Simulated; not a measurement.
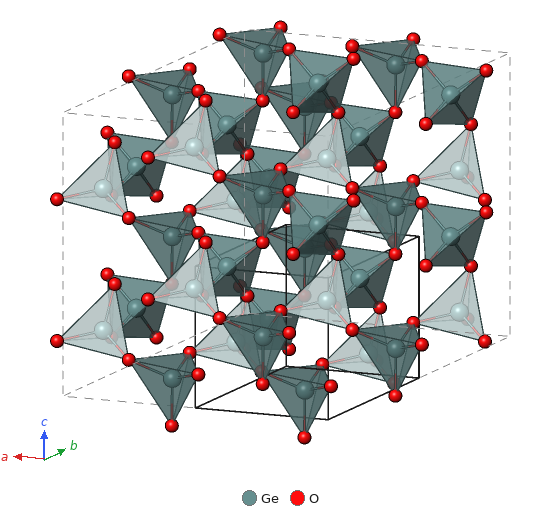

Polyhedra are drawn about Ge (bonds: Ge–O below 2 Å); other atoms are plain spheres.

System GeO2 (space group P3_221, No. 154); source of the atomic positions: coordinates from a relaxation with DFT LDA, scalar-relativistic, plane waves, PAW.

Sharing among the drawn polyhedra:

| site | polyhedron | corner-sharing neighbours | edge-sharing | face-sharing | bond (Å) |
| --- | --- | --- | --- | --- | --- |
| Ge | GeO4 tetrahedron | 4 | 0 | 0 | 1.74–1.75 |

They form a three-dimensional framework of corner-sharing tetrahedra.

Cost: the LDA cell relaxation behind this needed 29 s of wall time on 2 threads of Intel Xeon 6975P-C (Granite Rapids). Shared host; development build.
